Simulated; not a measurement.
Structure: a (110) slab cut from SiC (F-43m), ended by SiC planes, 40 atoms in the cell, the slab at its places in the relaxed adsorbed structure; a = 6.15 Å, b = 8.70 Å, c = 27.64 Å, α = 90.00°, β = 90.00°, γ = 90.00°.

Level of theory: DFT PBE+D3(BJ), scalar-relativistic, plane waves, PAW, no spin polarisation, 3×2×1 k mesh, 420 eV cutoff, Gaussian smearing of 0.05 eV.

What does the potential across the slab give for the work function?

The work function is 4.90 eV on the top face and 4.94 eV on the bottom face. The two vacuum levels nearly agree, so the slab has next to no dipole along its normal. The outermost atoms are 6.3 Å apart, which leaves 21.4 Å of vacuum in a cell 27.6 Å high.

The atoms aren't at rest in this cell (largest force 4.1 eV/Å), so the relaxed material can differ.

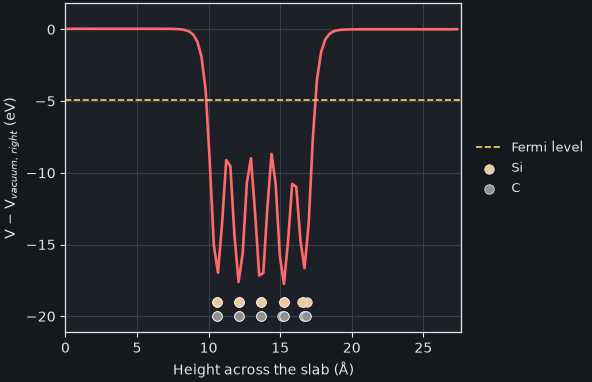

Plane-averaged electrostatic potential energy of an electron across the slab; circles at the bottom mark the heights of the atoms.

Cost: the PBE+D3(BJ) single point behind this (40 atoms in its input) took 14 s (wall time) on 4 threads of Intel Xeon 6975P-C (Granite Rapids), with a peak memory of 2.9 GiB. The host was shared with other jobs. The program was a development build.
